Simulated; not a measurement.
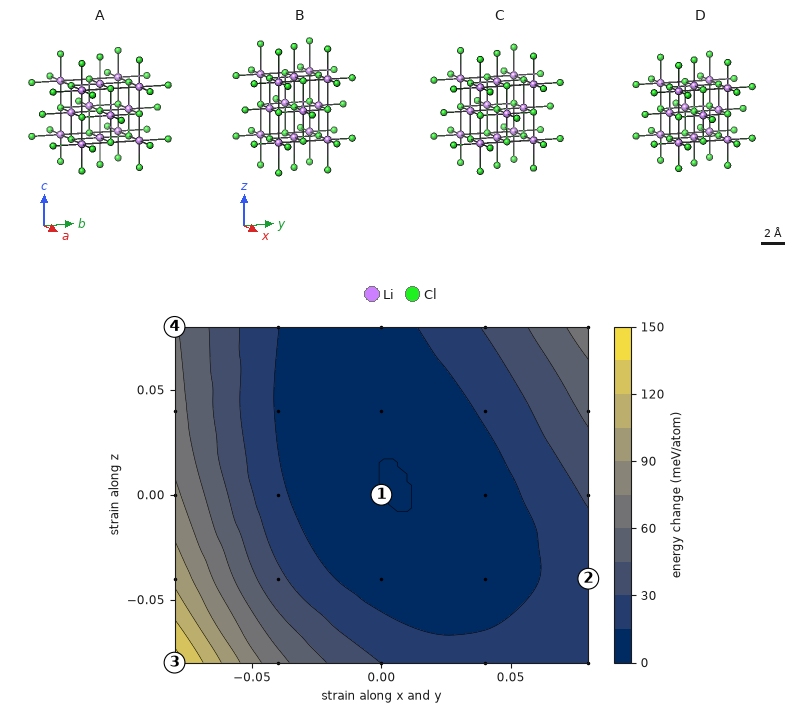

Energy scan for crystalline LiCl (Fm-3m), in which the cell is strained equally along x and y and separately along z, with the atoms kept at their fractional coordinates. x, y and z are the Cartesian axes of the input. The map is interpolated between the computed points (dots). The frames are shuffled; each belongs to one numbered point. The picture is a ball-and-stick view of the conventional cell (4 times the calculation's cell), seen slightly off an axis. Lengths and directions refer to the drawn axes.

Computed with DFT PBE, scalar-relativistic, plane waves, PAW. Settings: plane-wave cutoff 420 eV; k-point mesh 8 × 8 × 8; occupations gaussian; smearing width 0.05 eV; no spin polarisation. Energies (free energies at the smearing named) are counted from the cell as listed in its source, which wasn't relaxed.

Question: Which frame belongs to which numbered point?

Answer: Point 1 is frame C, at (0.000, 0.000) and 0.0 meV/atom; 2 is frame A, at (0.080, −0.040) and 23.8 meV/atom; 3 is frame D, at (−0.080, −0.080) and 142.9 meV/atom; 4 is frame B, at (−0.080, 0.080) and 61.8 meV/atom. In pairs of (strain along x and y; strain along z): the lowest computed point lies at (0.000, 0.000) (0.0 meV/atom), the highest at (−0.080, −0.080) (142.9 meV/atom). The valley is tilted: raising the in-plane strain is made harder by raising the strain along z. Over the ranges scanned the energy rises more along the first axis, the in-plane strain. The pressure runs from −4.3 GPa at (0.080, 0.080) to 14.7 GPa at (−0.080, −0.080).

Time and hardware: 25 of the runs behind this (PBE single point; inputs of 2 atoms) needed 0.55 to 1.3 s of wall time each (median 0.9 s), on one thread of Arm Neoverse V2. Launch command: `dft run input.yaml --threads 1 --pin off --max-ram 2560MiB --backend cpu --events-out ev --progress --plain --runs-dir out`. The hosts were shared, so the times are rough. The program was a development build.
